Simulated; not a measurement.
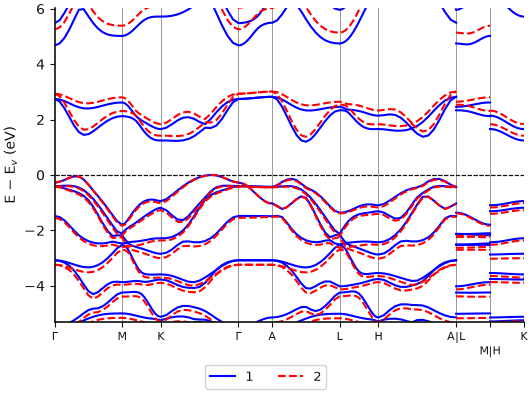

Band structures of PtSeS, space group P3m1 (No. 156), 3 atoms in the cell, by two methods on the same cell. Each is counted from its own valence-band top.

Which curve is which? The methods: PBE, r2SCAN.

1 is PBE; 2 is r2SCAN. PBE gives a gap of 1.20 eV along the path and r2SCAN gives a gap of 1.38 eV along the path.

Settings. PBE: DFT PBE, scalar-relativistic, plane waves, PAW, no spin polarisation, 12×12×4 k mesh, 420 eV cutoff, Gaussian smearing of 0.02 eV. r2SCAN: DFT r2SCAN, scalar-relativistic, plane waves, PAW, no spin polarisation, 12×12×4 k mesh, 500 eV cutoff, Gaussian smearing of 0.02 eV.

Spin-orbit coupling is left out, which matters for Pt.

Timing: of two timed runs behind this (inputs of 3 atoms), the shorter needed 44 s of wall time and the longer 54 s, on one thread of Intel Xeon 6975P-C (Granite Rapids). The hosts were shared with other jobs. The program was a development build.
